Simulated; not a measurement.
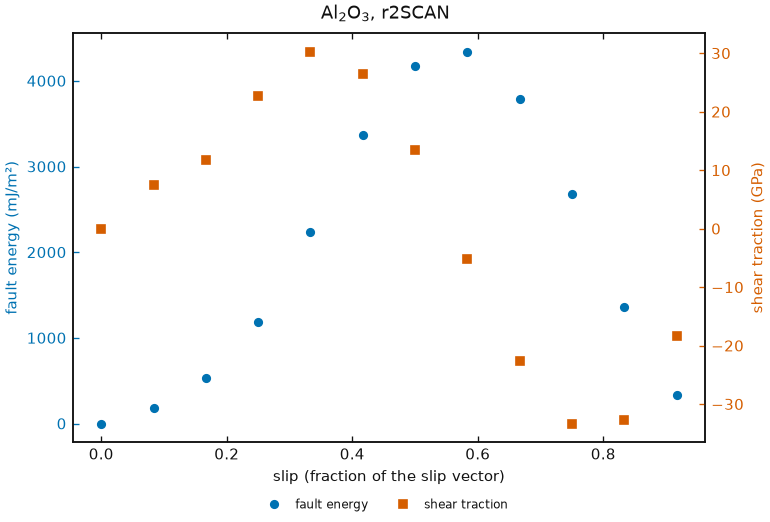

Plotted: fault energy and shear traction against slip for Al₂O₃, space group Pnnm (No. 58).

Structure:
```
CELL_PARAMETERS angstrom
0.00000 0.00000 -2.99543
-4.62895 0.00000 0.00000
0.00000 9.60880 0.00000
ATOMIC_POSITIONS crystal
Al 0.50000 0.58504 0.91540
Al 0.50000 0.41496 0.25380
Al 0.00000 0.08504 0.75380
Al 0.00000 0.91496 0.41540
O 0.50000 0.26735 0.80720
O 0.00000 0.00000 0.58460
O 0.00000 0.23265 0.30720
O 0.00000 0.76735 0.86200
O 0.50000 0.73265 0.36200
O 0.50000 0.50000 0.08460
```

Method: rigid slide of a crystal across a plane by tilting cell vector c, one fault a cell, unrelaxed, by plane-wave density functional theory with PAW datasets, free energies less that of the undisturbed cell; scalar-relativistic. Level: r2SCAN, no spin polarisation.

```csv
setting,value
wave cutoff,500 eV
k mesh,7×5×3
occupations,Gaussian
smearing width,0.05 eV
k shift,"(0, 0, 0) (mesh steps)"
start,relaxed
height of the cut,0 (fraction of cell vector c)
slip vector,"(0, 1) (multiples of cell vectors a and b)"
```

**How high is the barrier to slip, and is there a metastable fault?**

The highest fault energy among the points, a lower bound to the barrier to rigid slip along this vector, is 4340 mJ/m² at slip 0.583; no local minimum, hence no metastable fault, shows among the points.

**How does the shear traction vary with slip?**

It goes from 0.00 GPa at slip 0.0000 to −18.34 GPa at 0.9167, not monotonically, with a high of 30.25 GPa at 0.3333 and a low of −33.32 GPa at 0.7500.

Limits of the calculation: gap closes along the scan on a mesh chosen for the insulator; odd k mesh can miss points on the zone edge.

Time and hardware: 12 of the runs behind this (r2SCAN single point; inputs of 10 atoms) took 9.2 to 19 s of wall time each (median 17 s), on 2 threads of Arm Neoverse V2. Launch command: `dft run input.yaml --threads 2 --pin off --max-ram 5120MiB --backend cpu --events-out ev --progress --plain --runs-dir out`. The hosts were shared, so the times are rough. The program was a development build.
